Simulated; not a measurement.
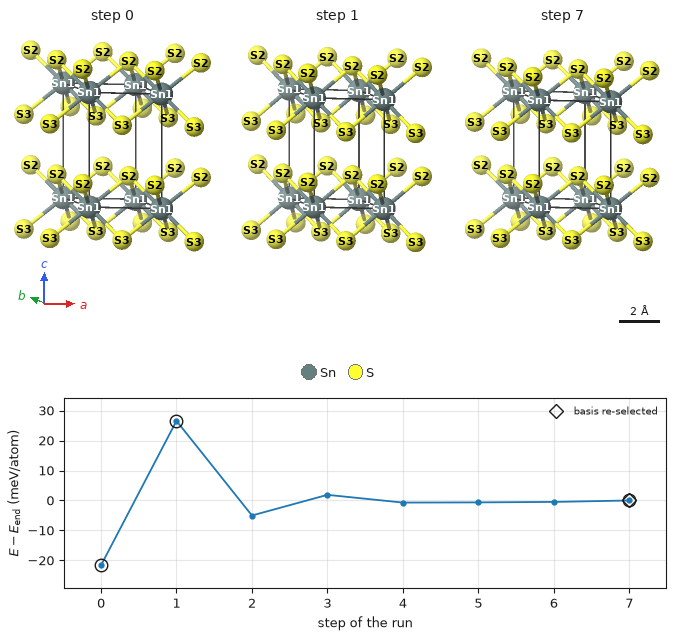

Frames of a relaxation of solid SnS2 (set up in P-3m1), marked on the history of the run. The picture is a ball-and-stick view of the cell of the calculation, seen slightly off an axis.

Case: relaxed at 4 GPa.

Theory: DFT PBE+D3(BJ), scalar-relativistic, plane waves, PAW.

The input:
```yaml
crystal:
  lattice:
    - [3.6692796055, 0.0, 0.0]
    - [-1.8346398027, 3.1776893519, 0.0]
    - [0.0, 0.0, 5.8062614806]
  atoms:
    - { symbol: Sn, position: [0.0, 0.0, 0.0] }
    - { symbol: S, position: [0.6666666667, 0.3333333333, 0.2546020433] }
    - { symbol: S, position: [0.3333333333, 0.6666666667, 0.7453979567] }
basis:
  ecutwfc: 420
kpoints:
  mp_grid: { grid: [12, 12, 6] }
hamiltonian:
  xc: pbe
  dispersion: d3bj
scf:
  occupations: { method: fixed }
output:
  forces: true
  stress: true
  eigenvalues: true
relax:
  adjacent_minimum: "off"
  f_tol: 0.001
  max_steps: 60
  cell: { stress_tol: 0.02, p_target: 4.0 }
```

Run as
```bash
dft run input.yaml --threads 1 --pin off --max-ram 3072MiB --backend cpu --events-out ev --progress --plain --runs-dir out
```

Q: Describe the path.

A: The largest moves relative to the cell, 0.095 Å, are those of S2 and S3. S3 goes along −c. Sn stays in place. The drawn cell changes as follows: a = b 3.669 → 3.623 Å (−1.3 %), c 5.806 → 5.417 Å (−6.7 %); the volume changes by −9.0 %. Some distances before and after: Sn1–S2 2.583 → 2.559 Å. The space group stays P-3m1 (No. 164). Over 6 accepted moves (7 points after the start) the energy rises by 21.6 meV per atom. With the target pressure of 4 GPa, the enthalpy E + pV changes by −29.3 meV per atom. Largest force component: 0.00029 eV/Å at the start, 0.00065 eV/Å at the end. The pressure goes from 0.00 to 4.00 GPa. The SCF was repeated once at an unchanged geometry on a basis and grid sized afresh for the cell, which shifted the energy by 0.5 meV per atom at most. From step 0 to 1: S atoms move most (0.12 Å), volume −11.4 %, energy +48.2 meV per atom. From step 1 to 7: S atoms move most (0.03 Å), volume +2.7 %, energy −26.6 meV per atom.

The PBE+D3(BJ) cell relaxation behind this (3 atoms in its input) took 45 s of wall time on one thread of Intel Xeon at 2.7 GHz, with a peak memory of 0.43 GiB. The host was shared, and the program was a development build.
